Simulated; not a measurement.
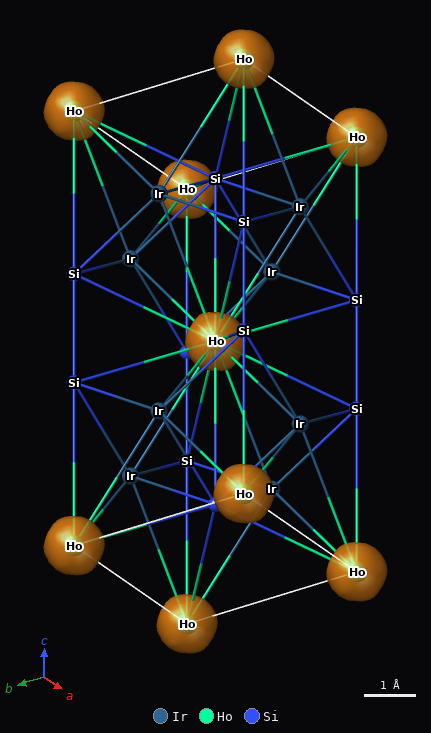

HoSi2Ir2. Isosurfaces of the magnetisation density (up minus down) at +1 (orange) and −1 e/Å³ (purple), seen at an oblique angle. Sticks mark near contacts.

Space group I4/mmm; computed pressure about 11 GPa in this cell; the SCF solution may not be the lowest one; no Hubbard U on the f states and no spin–orbit coupling; the program warned that a lower state may break the symmetry; spin-polarised.

The calculation used an electronic-structure code, Kohn-Sham DFT of a periodic cell, PBE, built-in PAW.

Where is the spin, and how is it ordered?

Answer. The spin density sits on Ho: +3.6 μB (×2) in one cell of 10 atoms: parallel moments, as they must be, since the calculation's own cell holds one magnetic site. The cell of the calculation (5 atoms) carries 3.5 μB of net spin moment. Only one sign reaches the isovalue.

Run time: the PBE single point behind this (5 atoms in its input) took 4 min of wall time on 2 threads of Intel Xeon Platinum 8259CL (Skylake/Cascade Lake), with a peak memory of 1.1 GiB. The host was shared, so the time is rough. The program was a development build.
